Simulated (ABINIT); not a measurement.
## Hubbard response calculation, with input and output: Co (part 3 of 3)

Continued. System: Co (P-1, 2 atoms in the cell). Method: Kohn-Sham DFT of a periodic cell, LDA-PZ, DFT+U, JTH PAW LDA v2.0, spin-polarised (ABINIT 10.8.3); cutoff 598.65 eV, 6×6×4 k-mesh, methfessel-paxton of 0.1 eV, collinear spins. The structure derives from an entry of the Crystallography Open Database. Some settings of this run were made unusual or wrong on purpose.

Geometry of the input (Å; fractional positions):
```
2.5190  0.0000  0.0000
-1.2595  2.1815  0.0000
0.0000  0.0000  4.0910
Co 0.3460  0.6770  0.2042
Co 0.6540  0.3230  0.7958
```

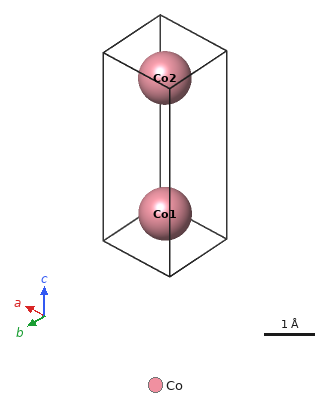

Fig. 1: The structure (ball-and-stick view of the cell of the calculation, seen at an oblique angle; atoms are numbered from 1 in the order of the input). An atom can appear more than once, as a periodic image.

Output, continued
```
 cartesian forces (eV/Angstrom) at end:
    1     -0.16425686006508    -0.20176233662504     2.68582824544324
    2      0.16425686006508     0.20176233662504    -2.68582824544324
 frms,max,avg= 1.5579219E+00 2.6858282E+00   9.772E-05 -5.787E-05  4.922E-03 e/A
 length scales=  1.889726125908  1.889726125908  1.889726125908 bohr
              =  1.000000000000  1.000000000000  1.000000000000 angstroms
 Fermi (or HOMO) energy (hartree) =   0.48991   Average Vxc (hartree)=  -0.46851
 Magnetization (Bohr magneton)=  6.56204513E-01
 Total spin up =  1.66718977E+01   Total spin down =  1.73281023E+01
 Eigenvalues (hartree) for nkpt=  76  k points, SPIN UP:
 kpt#   1, nband= 22, wtk=  0.00694, kpt=  0.0000  0.0000  0.0000 (reduced coord)
  -2.98213   -2.95872   -1.65328   -1.64246   -1.64199   -1.62538   -1.61950   -1.61898
   0.16737    0.31120    0.40814    0.40898    0.41768    0.41928    0.42576    0.46490
   0.46866    0.50038    0.50617    0.51424    0.70097    1.27506
      occupation numbers for kpt#   1
   1.00000    1.00000    1.00000    1.00000    1.00000    1.00000    1.00000    1.00000
   1.00000    1.00000    1.00000    1.00000    1.00000    1.00000    1.00000    1.00000
   1.00000   -0.00021   -0.00000    0.00000    0.00000    0.00000
 prteigrs : prtvol=0 or 1, do not print more k-points.

 Eigenvalues (hartree) for nkpt=  76  k points, SPIN DOWN:
 kpt#   1, nband= 22, wtk=  0.00694, kpt=  0.0000  0.0000  0.0000 (reduced coord)
  -2.99930   -2.96917   -1.66698   -1.66084   -1.65965   -1.63631   -1.62954   -1.62844
   0.16553    0.30553    0.39772    0.39811    0.41077    0.41274    0.41877    0.45720
   0.46057    0.49471    0.50002    0.51150    0.69490    1.27439
      occupation numbers for kpt#   1
   1.00000    1.00000    1.00000    1.00000    1.00000    1.00000    1.00000    1.00000
   1.00000    1.00000    1.00000    1.00000    1.00000    1.00000    1.00000    1.00000
   1.00000   -0.03457   -0.00035   -0.00000    0.00000    0.00000
 prteigrs : prtvol=0 or 1, do not print more k-points.

--- !EnergyTerms
iteration_state     : {dtset: 1, }
comment             : Components of total free energy in Hartree
kinetic             :  2.37590834167909E+01
hartree             :  7.52739874267069E+01
xc                  : -6.30706729038828E+00
Ewald energy        : -1.91774353849792E+02
psp_core            :  6.54384434375996E+00
local_psp           : -2.50666070524305E+02
PAW spherical_terms :  5.01424668938056E+01
internal            : -2.93028109583422E+02
'-kT*entropy'       :  5.34694857529554E-05
total_energy        : -2.93028056113936E+02
total_energy_eV     : -7.97369961582532E+03
...

--- !EnergyTermsDC
iteration_state     : {dtset: 1, }
comment             : '"Double-counting" decomposition of free energy'
band_energy         : -2.44341271754880E+01
Ewald energy        : -1.91774353849792E+02
psp_core            :  6.54384434375996E+00
xc_dc               : -7.33314786474731E+01
PAW spherical_terms : -1.00334806257005E+01
internal            : -2.93029595954694E+02
'-kT*entropy'       :  5.34694857529554E-05
total_energy_dc     : -2.93029542485208E+02
total_energy_dc_eV  : -7.97374006204809E+03
...

--- !EnergyTermsWithPAWCore
iteration_state     : {dtset: 1, }
comment             : 'Components of total free energy, including PAW core contributions'
Total energy        : -2.78219970103762E+03
Total energy DC     : -2.78220118740889E+03
Total energy (eV)   : -7.57075106783874E+04
Total energy DC (eV): -7.57075511246102E+04
...

 Cartesian components of stress tensor (hartree/bohr^3)
  sigma(1 1)=  6.95357358E-04  sigma(3 2)=  7.79486922E-05
  sigma(2 2)=  6.11210838E-04  sigma(3 1)=  6.03942900E-05
  sigma(3 3)=  2.13383344E-04  sigma(2 1)=  3.70371378E-05

-Cartesian components of stress tensor (GPa)         [Pressure= -1.4906E+01 GPa]
- sigma(1 1)=  2.04581198E+01  sigma(3 2)=  2.29332970E+00
- sigma(2 2)=  1.79824437E+01  sigma(3 1)=  1.77686136E+00
- sigma(3 3)=  6.27795473E+00  sigma(2 1)=  1.08967021E+00

================================================================================
== DATASET  2 ==================================================================

--- !DatasetInfo
iteration_state: {dtset: 2, }
dimensions: {natom: 2, nkpt: 76, mband: 22, nsppol: 2, nspinor: 1, nspden: 2, mpw: 768, }
cutoff_energies: {ecut:  22.0, pawecutdg:  44.0, }
electrons: {nelect:   3.40000000E+01, charge:   0.00000000E+00, occopt:   6.00000000E+00, tsmear:   3.67493222E-03, }
meta: {optdriver: 0, ionmov: 0, optcell: 0, iscf: 17, paral_kgb: 0, }
...

 Real(R)+Recip(G) space primitive vectors, cartesian coordinates (Bohr,Bohr^-1):
 R(1)=  4.7602218  0.0000000  0.0000000  G(1)=  0.2100742  0.1212864  0.0000000
 R(2)= -2.3801109  4.1224730  0.0000000  G(2)=  0.0000000  0.2425728  0.0000000
 R(3)=  0.0000000  0.0000000  7.7308696  G(3)=  0.0000000  0.0000000  0.1293516
 Unit cell volume ucvol=  1.5170970E+02 bohr^3
 Angles (23,13,12)=  9.00000000E+01  9.00000000E+01  1.20000000E+02 degrees

 Coarse grid specifications (used for wave-functions):

 getcut: wavevector=  0.0000  0.0000  0.0000  ngfft=  24  24  36
         ecut(hartree)=     22.000   => boxcut(ratio)=   2.20545

 getcut : COMMENT -
  Note that boxcut > 2.2 ; recall that boxcut=Gcut(box)/Gcut(sphere) = 2
  is sufficient for exact treatment of convolution.
  Such a large boxcut is a waste : you could raise ecut
  e.g. ecut=   26.752112 Hartrees makes boxcut=2

 Fine grid specifications (used for densities):

 getcut: wavevector=  0.0000  0.0000  0.0000  ngfft=  30  30  48
         ecut(hartree)=     44.000   => boxcut(ratio)=   2.07932
--------------------------------------------------------------------------------

-inwffil : will read wavefunctions from disk file runi_DS2_WFK

 ******************************************
 DFT+U Method used: FLL
 ******************************************

================================================================================

--- !BeginCycle
iteration_state: {dtset: 2, }
solver: {iscf: 17, nstep: 60, nline: 4, wfoptalg: 10, }
tolerances: {tolvrs: 1.00E-03, }
...

     iter   Etot(hartree)      deltaE(h)  residm     nres2   difmagsph maxmagsph
 ETOT  1  -293.02862555998    -2.930E+02 5.392E-05 7.249E-01 2.897E-01 2.897E-01
 ETOT  2  -293.02944926665    -8.237E-04 1.849E-05 1.420E+00 2.175E-01 5.072E-01
 ETOT  3  -293.02790159683     1.548E-03 1.435E-04 1.839E-01 5.588E-01 1.828E-01
 ETOT  4  -293.03240733341    -4.506E-03 4.259E-03 1.859E+01 4.515E-02 1.705E-01
 ETOT  5  -293.02796862448     4.439E-03 3.240E-03 9.724E-02 5.971E-02 2.303E-01
 ETOT  6  -293.02810769437    -1.391E-04 4.731E-05 1.076E-01 7.316E-02 3.034E-01
 ETOT  7  -293.02838279862    -2.751E-04 3.562E-04 1.185E-01 1.786E-01 4.820E-01
 ETOT  8  -293.02864547333    -2.627E-04 8.026E-04 9.612E-02 1.455E-01 5.906E-01
 ETOT  9  -293.02927834080    -6.329E-04 1.524E-03 2.643E-01 3.310E-01 8.125E-01
 ETOT 10  -293.02939890968    -1.206E-04 1.225E-04 3.258E-02 1.163E-01 8.818E-01
 ETOT 11  -293.02953652280    -1.376E-04 1.784E-04 2.370E-02 8.673E-02 9.685E-01
 ETOT 12  -293.02952499375     1.153E-05 1.076E-04 3.323E-02 6.799E-02 9.832E-01
 ETOT 13  -293.02952733363    -2.340E-06 1.955E-04 5.589E-02 1.722E-01 9.536E-01
 ETOT 14  -293.02954039878    -1.307E-05 2.765E-04 2.172E-02 1.282E-01 9.855E-01
 ETOT 15  -293.02953465272     5.746E-06 5.624E-05 4.190E-03 3.566E-02 9.943E-01
 ETOT 16  -293.02953840724    -3.755E-06 5.075E-05 2.751E-03 6.911E-02 9.671E-01
 ETOT 17  -293.02954226737    -3.860E-06 3.075E-05 2.221E-03 2.915E-02 9.816E-01
 ETOT 18  -293.02954247228    -2.049E-07 1.798E-05 1.652E-04 3.173E-03 9.797E-01

 At SCF step   18       nres2   =  1.65E-04 < tolvrs=  1.00E-03 =>converged.

 Cartesian components of stress tensor (hartree/bohr^3)
  sigma(1 1)=  6.95332386E-04  sigma(3 2)=  7.79277851E-05
  sigma(2 2)=  6.11185302E-04  sigma(3 1)=  6.03764931E-05
  sigma(3 3)=  2.13870778E-04  sigma(2 1)=  3.70287343E-05

--- !ResultsGS
iteration_state: {dtset: 2, }
comment   : Summary of ground state results
lattice_vectors:
- [  4.7602218,   0.0000000,   0.0000000, ]
- [ -2.3801109,   4.1224730,   0.0000000, ]
- [  0.0000000,   0.0000000,   7.7308696, ]
lattice_lengths: [   4.76022,    4.76022,    7.73087, ]
lattice_angles: [ 90.000,  90.000, 120.000, ] # degrees, (23, 13, 12)
lattice_volume:   1.5170970E+02
convergence: {deltae: -2.049E-07, res2:  1.652E-04, residm:  1.798E-05, diffor: null, }
etotal    :  -2.93029542E+02
entropy   :   0.00000000E+00
fermie    :   4.89909478E-01
cartesian_stress_tensor: # hartree/bohr^3
- [  6.95332386E-04,   3.70287343E-05,   6.03764931E-05, ]
- [  3.70287343E-05,   6.11185302E-04,   7.79277851E-05, ]
- [  6.03764931E-05,   7.79277851E-05,   2.13870778E-04, ]
pressure_GPa:  -1.4910E+01
xred      :
- [  3.4603E-01,   6.7704E-01,   2.0418E-01, Co]
- [  6.5397E-01,   3.2296E-01,   7.9582E-01, Co]
cartesian_forces: # hartree/bohr
- [ -3.19435999E-03,  -3.92300356E-03,   5.22150663E-02, ]
- [  3.19435999E-03,   3.92300356E-03,  -5.22150663E-02, ]
force_length_stats: {min:   5.24595753E-02, max:   5.24595753E-02, mean:   5.24595753E-02, }
...

 Integrated electronic and magnetization densities in atomic spheres:
 ------------------------------------------------------------------------------------------------------------
 Radius=ratsph(iatom), smearing ratsm=  0.0000. Diff(up-dn)=approximate z local magnetic moment.
    Atom    Radius    up_density   dn_density  Total(up+dn)  Diff(up-dn)
    1 Co   2.10903     7.653731     7.969815     15.623546    -0.316084
    2 Co   2.10903     8.297669     7.317924     15.615594     0.979745
 ------------------------------------------------------------------------------------------------------------
  Sum:                15.951401    15.287739     31.239140     0.663662
 Total magnetization (from the atomic spheres):                0.663662
 Total magnetization (exact up - dn):                          0.656194

 ---------- DFT+U DATA ---------------------------------------------------

 ====== For Atom     1, occupations for correlated orbitals. lpawu =   2

 Atom   1. Occ. for lpawu and for spin  1 =   3.29000
 Atom   1. Occ. for lpawu and for spin  2 =   3.60397
 => On atom   1,  local Mag. for lpawu is        0.313976

 == Occupation matrix for correlated orbitals:

 Occupation matrix for spin  1
     0.66149   -0.00073    0.00201   -0.03789   -0.00045
    -0.00073    0.63711   -0.00101   -0.00111   -0.03606
     0.00201   -0.00101    0.69387   -0.00109    0.00225
    -0.03789   -0.00111   -0.00109    0.63520   -0.00072
    -0.00045   -0.03606    0.00225   -0.00072    0.66232

 Occupation matrix for spin  2
     0.73259    0.00085   -0.00101   -0.03007   -0.00187
     0.00085    0.71015    0.00234    0.00392   -0.03286
    -0.00101    0.00234    0.70567    0.00226   -0.00105
    -0.03007    0.00392    0.00226    0.71910    0.00086
    -0.00187   -0.03286   -0.00105    0.00086    0.73645

 ====== For Atom     2, occupations for correlated orbitals. lpawu =   2

 Atom   2. Occ. for lpawu and for spin  1 =   3.92926
 Atom   2. Occ. for lpawu and for spin  2 =   2.95148
 => On atom   2,  local Mag. for lpawu is       -0.977777

 == Occupation matrix for correlated orbitals:

 Occupation matrix for spin  1
     0.81476   -0.00004    0.00360   -0.04078   -0.00080
    -0.00004    0.74088    0.00068    0.00361   -0.04100
     0.00360    0.00068    0.80798    0.00056    0.00432
    -0.04078    0.00361    0.00056    0.74919   -0.00004
    -0.00080   -0.04100    0.00432   -0.00004    0.81645

 Occupation matrix for spin  2
     0.57219    0.00010   -0.00268   -0.00030   -0.00047
     0.00010    0.59045    0.00164   -0.00023   -0.00061
    -0.00268    0.00164    0.62640    0.00149   -0.00358
    -0.00030   -0.00023    0.00149    0.59018    0.00004
    -0.00047   -0.00061   -0.00358    0.00004    0.57225

 ---------- calculate U, (J) start ----------

 All pawujat  ok and equal to   1
 macro_uj=4 and nspden=2, Hunds J determination -- L. MacEnulty August 2021

*********************************************************************
************************  Linear Response J  ************************

 Info printed for perturbed atom:    1

  Perturbations         Magnetizations
 --------------- -----------------------------
    beta  [eV]     Unscreened      Screened
 --------------- -----------------------------
   0.0000000000   0.0000028621   0.0000028621
   0.1000000000  -0.1323396941  -0.3138632327

                    Scalar response functions:
                    Chi0 [eV^-1]:     -2.94095
                    Chi [eV^-1]:      -3.13866

 The scalar J from the two-point regression scheme is   0.02142 eV.
*********************************************************************
*********************************************************************
Note: For more reliable linear regressions of the response
matrices, it is advised that you have more than two points.
See the LRUJ protocol for more information.

 URES      ii    nat       r_max    U(J)[eV]   U_ASA[eV]   U_inf[eV]
 URES       1      2     4.13070     0.26942     0.22336     0.20233
 URES       2     16     9.38570     0.02009     0.01665     0.01508
 URES       3     54    13.34990     0.02102     0.01743     0.01579
 URES       4    128    18.77140     0.02125     0.01762     0.01596
 URES       5    250    22.70900     0.02133     0.01769     0.01602

 ---------- calculate U, (J) end --------------

================================================================================

 ----iterations are completed or convergence reached----

 Mean square residual over all n,k,spin=   25.772E-08; max=  17.984E-06
 reduced coordinates (array xred) for    2 atoms
       0.346033040000      0.677039010000      0.204182790000
       0.653966960000      0.322960990000      0.795817210000
 rms dE/dt=  2.3328E-01; max dE/dt=  4.0290E-01; dE/dt below (all hartree)
    1       0.015195969120      0.008578425050     -0.404437017001
    2      -0.015215754678     -0.008560665396      0.402898717846

 cartesian coordinates (angstrom) at end:
    1      0.01892660458697     1.47697329479644     0.83531179389000
    2      1.24057383541303     0.70454545520356     3.25568820611000

 cartesian forces (hartree/bohr) at end:
    1     -0.00319435998588    -0.00392300355541     0.05221506625992
    2      0.00319435998588     0.00392300355541    -0.05221506625992
 frms,max,avg= 3.0287550E-02 5.2215066E-02   2.078E-06 -9.541E-07  9.949E-05 h/b

 cartesian forces (eV/Angstrom) at end:
    1     -0.16426059484918    -0.20172895367304     2.68500666231940
    2      0.16426059484918     0.20172895367304    -2.68500666231940
 frms,max,avg= 1.5574484E+00 2.6850067E+00   1.069E-04 -4.906E-05  5.116E-03 e/A
 length scales=  1.889726125908  1.889726125908  1.889726125908 bohr
              =  1.000000000000  1.000000000000  1.000000000000 angstroms
 Fermi (or HOMO) energy (hartree) =   0.48991   Average Vxc (hartree)=  -0.46851
 Magnetization (Bohr magneton)=  6.56193067E-01
 Total spin up =  1.73280965E+01   Total spin down =  1.66719035E+01
 Eigenvalues (hartree) for nkpt=  76  k points, SPIN UP:
 kpt#   1, nband= 22, wtk=  0.00694, kpt=  0.0000  0.0000  0.0000 (reduced coord)
  -2.99930   -2.96917   -1.66698   -1.66084   -1.65965   -1.63632   -1.62954   -1.62844
   0.16553    0.30553    0.39772    0.39811    0.41077    0.41274    0.41877    0.45720
   0.46057    0.49471    0.50002    0.51150    0.69490    1.27439
      occupation numbers for kpt#   1
   1.00000    1.00000    1.00000    1.00000    1.00000    1.00000    1.00000    1.00000
   1.00000    1.00000    1.00000    1.00000    1.00000    1.00000    1.00000    1.00000
   1.00000   -0.03457   -0.00035   -0.00000    0.00000    0.00000
 prteigrs : prtvol=0 or 1, do not print more k-points.

 Eigenvalues (hartree) for nkpt=  76  k points, SPIN DOWN:
 kpt#   1, nband= 22, wtk=  0.00694, kpt=  0.0000  0.0000  0.0000 (reduced coord)
  -2.98213   -2.95872   -1.65328   -1.64246   -1.64199   -1.62538   -1.61950   -1.61898
   0.16737    0.31120    0.40814    0.40898    0.41768    0.41927    0.42576    0.46490
   0.46866    0.50038    0.50617    0.51424    0.70097    1.27506
      occupation numbers for kpt#   1
   1.00000    1.00000    1.00000    1.00000    1.00000    1.00000    1.00000    1.00000
   1.00000    1.00000    1.00000    1.00000    1.00000    1.00000    1.00000    1.00000
   1.00000   -0.00021   -0.00000    0.00000    0.00000    0.00000
 prteigrs : prtvol=0 or 1, do not print more k-points.

--- !EnergyTerms
iteration_state     : {dtset: 2, }
comment             : Components of total free energy in Hartree
kinetic             :  2.37590752779030E+01
hartree             :  7.52739631556057E+01
xc                  : -6.30706769525868E+00
Ewald energy        : -1.91774353849792E+02
psp_core            :  6.54384434375996E+00
local_psp           : -2.50666028696761E+02
PAW spherical_terms :  5.01424478109893E+01
internal            : -2.93028119653554E+02
'-kT*entropy'       :  5.34460552501378E-05
total_energy        : -2.93028066207499E+02
total_energy_eV     : -7.97369989048514E+03
...

--- !EnergyTermsDC
iteration_state     : {dtset: 2, }
comment             : '"Double-counting" decomposition of free energy'
band_energy         : -2.44341584858426E+01
Ewald energy        : -1.91774353849792E+02
psp_core            :  6.54384434375996E+00
xc_dc               : -7.33314542883498E+01
PAW spherical_terms : -1.00334736381128E+01
internal            : -2.93029595918337E+02
'-kT*entropy'       :  5.34460552501378E-05
total_energy_dc     : -2.93029542472282E+02
total_energy_dc_eV  : -7.97374006169636E+03
...

--- !EnergyTermsWithPAWCore
iteration_state     : {dtset: 2, }
comment             : 'Components of total free energy, including PAW core contributions'
Total energy        : -2.78219971113118E+03
Total energy DC     : -2.78220118739596E+03
Total energy (eV)   : -7.57075109530472E+04
Total energy DC (eV): -7.57075511242585E+04
...

 Cartesian components of stress tensor (hartree/bohr^3)
  sigma(1 1)=  6.95332386E-04  sigma(3 2)=  7.79277851E-05
  sigma(2 2)=  6.11185302E-04  sigma(3 1)=  6.03764931E-05
  sigma(3 3)=  2.13870778E-04  sigma(2 1)=  3.70287343E-05

-Cartesian components of stress tensor (GPa)         [Pressure= -1.4910E+01 GPa]
- sigma(1 1)=  2.04573851E+01  sigma(3 2)=  2.29271459E+00
- sigma(2 2)=  1.79816924E+01  sigma(3 1)=  1.77633775E+00
- sigma(3 3)=  6.29229553E+00  sigma(2 1)=  1.08942298E+00

== END DATASET(S) ==============================================================
================================================================================

 -outvars: echo values of variables after computation  --------
            acell      1.8897261259E+00  1.8897261259E+00  1.8897261259E+00 Bohr
           etotal1    -2.9302954249E+02
           etotal2    -2.9302954247E+02
            fcart1    -3.1942873559E-03 -3.9236527505E-03  5.2231043508E-02
                       3.1942873559E-03  3.9236527505E-03 -5.2231043508E-02
            fcart2    -3.1943599859E-03 -3.9230035554E-03  5.2215066260E-02
                       3.1943599859E-03  3.9230035554E-03 -5.2215066260E-02
            rprim      2.5190008700E+00  0.0000000000E+00  0.0000000000E+00
                      -1.2595004300E+00  2.1815187500E+00  0.0000000000E+00
                       0.0000000000E+00  0.0000000000E+00  4.0910000000E+00
           strten1     6.9535735788E-04  6.1121083830E-04  2.1338334404E-04
                       7.7948692233E-05  6.0394290019E-05  3.7037137794E-05
           strten2     6.9533238613E-04  6.1118530198E-04  2.1387077789E-04
                       7.7927785071E-05  6.0376493059E-05  3.7028734316E-05
           xangst      1.8926604587E-02  1.4769732948E+00  8.3531179389E-01
                       1.2405738354E+00  7.0454545520E-01  3.2556882061E+00
             xred      3.4603304000E-01  6.7703901000E-01  2.0418279000E-01
                       6.5396696000E-01  3.2296099000E-01  7.9581721000E-01
 Calculation completed.
```

The ABINIT run behind this (2 atoms in its input) took 11 min of wall time on one thread of Intel Xeon Platinum 8259CL (Skylake/Cascade Lake). The host was shared, so the time is rough.
